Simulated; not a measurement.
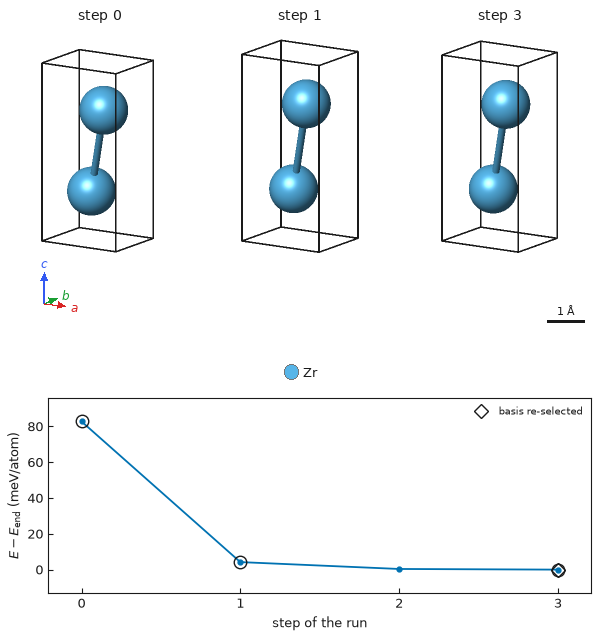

Frames of a relaxation of crystalline Zr (a generated structure, set up in P6_3/mmc) (coarse preliminary run), marked on the history of the run. A ball-and-stick model of the cell of the calculation, seen slightly off an axis.

Case: Ti → Zr on all its sites, cell and atoms relaxed.

Theory: DFT PBE, scalar-relativistic, plane waves, PAW.

Input file:
```yaml
crystal:
  lattice:
    - [3.1275633157, 0.0, 0.0]
    - [-1.5637816579, 2.7085492834, 0.0]
    - [0.0, 0.0, 4.9499268093]
  atoms:
    - { symbol: Zr, position: [0.3333333333, 0.6666666667, 0.25] }
    - { symbol: Zr, position: [0.6666666667, 0.3333333333, 0.75] }
basis:
  ecutwfc: 420
kpoints:
  mp_grid: { grid: [6, 6, 4] }
hamiltonian:
  xc: pbe
scf:
  occupations: { method: gaussian, width: 0.1 }
output:
  forces: true
  stress: true
  eigenvalues: true
relax:
  adjacent_minimum: "off"
  f_tol: 0.05
  max_steps: 60
  cell: { stress_tol: 0.5 }
```

Run as
```bash
dft run input.yaml --threads 1 --pin off --max-ram 2560MiB --backend cpu --events-out ev --progress --plain --runs-dir out
```

Question: Describe the path.

Answer: No atom moves by more than 0.005 Å relative to the cell. The volume changes by +11.6 %, with a = b 3.128 → 3.233 Å (+3.4 %), c 4.950 → 5.171 Å (+4.5 %). Some distances before and after: Zr1–Zr2 3.064 → 3.189 Å, Zr1–Zr1 3.128 → 3.233 Å. The space group stays P6_3/mmc (No. 194). The energy falls by 82.8 meV per atom in 2 accepted moves (3 points after the start). All forces vanish by symmetry, so only the cell relaxes. Pressure: 11.82 GPa at the start and −0.22 GPa at the end. At 1 point the geometry stayed and the basis and grid were re-selected for the new cell (energy shift of 0.4 meV per atom at most each time). Energy changes below include the shifts from bases selected anew. From step 0 to 1: volume +13.9 %, energy −78.6 meV per atom. From step 1 to 3: volume −2.0 %, energy −4.2 meV per atom.

```csv
step,"E − E(0), meV/atom","pressure, GPa","volume, Å³/atom",note
0,0.00,11.82,20.966,
1,-78.57,-2.07,23.880,
2,-82.41,-0.23,23.398,
3,-82.77,-0.22,23.398,"same geometry, new basis"
```

Timing: a run of the PBE cell relaxation behind this (2 atoms in its input) needed 4.5 s (wall time) on one thread of Intel Xeon Platinum 8375C (Ice Lake), with a peak memory of 0.38 GiB. The host was shared with other jobs. The program was a development build.
